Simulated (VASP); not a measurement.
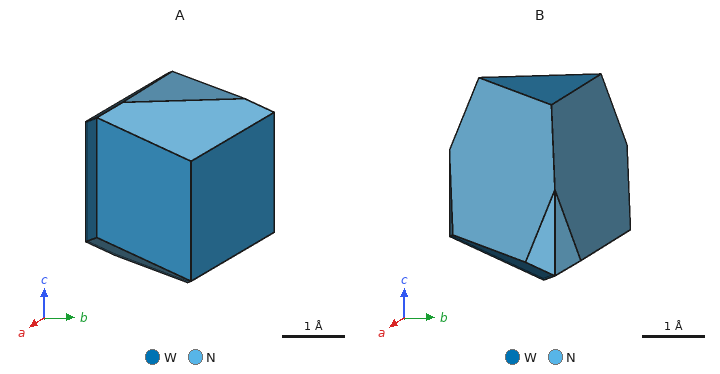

Computed Voronoi cells of the 2 sites of this structure, drawn to one scale and in one orientation; each face has the colour of the neighbour behind it.

WN2, space group R-3m:H (No. 166), a = 2.890 Å, b = 2.890 Å, c = 16.400 Å, α = 90.00°, β = 90.00°, γ = 120.00°

```json
{"site": "W", "Wyckoff": "3a", "x": "0.0000", "y": "0.0000", "z": "0.0000"}
{"site": "N", "Wyckoff": "6c", "x": "0.0000", "y": "0.0000", "z": "0.8230"}
```

Source: an entry of the Crystallography Open Database, as set up for an electronic-structure calculation.

### Which cell belongs to which site?

A is W (14 faces above 1 % of the solid angle, 18.1 Å³, facing W 55 %, N 45 %); B is N (7 faces above 1 % of the solid angle, 10.7 Å³, mostly facing N).

Timing: the PBE single point behind this (3 atoms in its input) took 4.2 min of wall time on one MPI rank of Intel Xeon Platinum 8559C (Emerald Rapids). Launch command: `mpirun -np 1 vasp_std > vasp.out`. The host was shared with other jobs.
